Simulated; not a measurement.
The structure in question:

```
B N
1.0
     2.49187    0.00000    0.00000
    -1.24593    2.15802    0.00000
     0.00000    0.00000    5.87230
B N
2 2
Direct
  0.00000 0.00000 0.50000
  0.33333 0.66667 0.00000
  0.00000 0.00000 0.00000
  0.66667 0.33333 0.50000
```

Interpret the file: composition, symmetry and coordination.

Answer. It has the composition BN. The atoms follow space group P-6m2 (No. 187); the Bravais lattice is primitive hexagonal. One cell contains 2 B, 2 N, 4 atoms in all. The polyhedra are BN3 triangles; they share corners. About every B there are three N in a trigonal planar arrangement at 1.44 Å. Each N has three B in a trigonal planar arrangement at 1.44 Å. The contacts within bonding distance build BN layers parallel to (001).

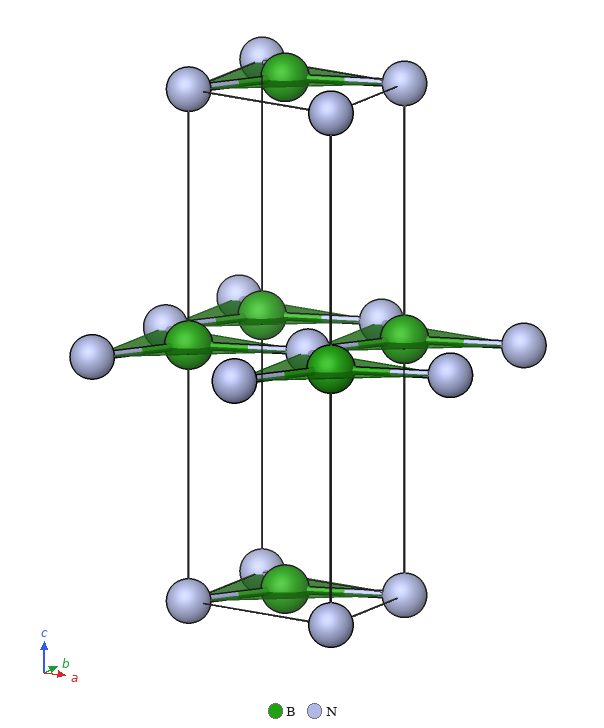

The image is a polyhedral drawing of a crystal, viewed slightly off an axis. Atoms at the boundary of the conventional unit cell (the box) are drawn once for each face, edge or corner they touch. Some neighbours outside the box are added.

The cell started as a structure based on an entry of the Crystallography Open Database. It was relaxed at fixed volume with DFT PBE+D3(BJ), scalar-relativistic, plane waves, PAW.

At this level of theory the cell isn't at rest (compressed, at 7 GPa), so its distances can differ from those at equilibrium, the more so the softer the solid.

The PBE+D3(BJ) fixed-volume relaxation behind this (4 atoms in its input) needed 16 s (wall time) on one thread of Arm Neoverse V1. The command was `dft run input.yaml --threads 1 --pin off --max-ram 2560MiB --backend cpu --events-out ev --progress --plain --runs-dir out`. The host was shared, and the program was a development build.
